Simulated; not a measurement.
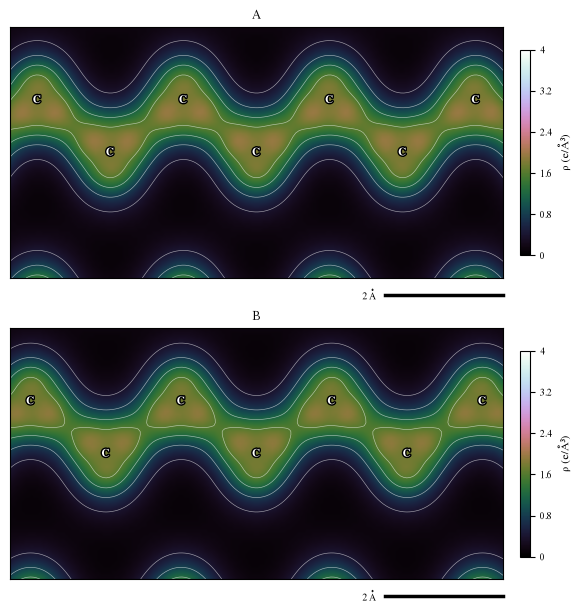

C. The valence charge density (pseudo) of two cells that differ in size and shape, on the (101̄) plane of each (indices in the axes of the calculation cell), at one length scale and on one colour scale; one has 5.5 and the other 5.8 Å³ an atom.

These are results of an electronic-structure code, DFT, PBE, PAW with the program's default frozen-core files, scalar-relativistic, not measurements.

In a PAW calculation such maps are meaningful between the atoms, not at the nuclei.

**Which is the denser cell? Describe the effect of the change.**

Panel A is the smaller cell, by 6 % in volume. From the larger cell to the smaller, the shortest C–C contact goes from 1.56 to 1.53 Å, and the density at its midpoint from 1.6 to 1.7 e/Å³; the pressure goes from −11 to 16 GPa; the Kohn–Sham gap goes from 3.7 eV to 3.4 eV.

Cost: of two timed runs behind this (inputs of 2 atoms), the shorter needed 3.5 s of wall time and the longer 3.9 s, on one thread of Intel Xeon 6975P-C (Granite Rapids). The hosts were shared, and the program was a development build.
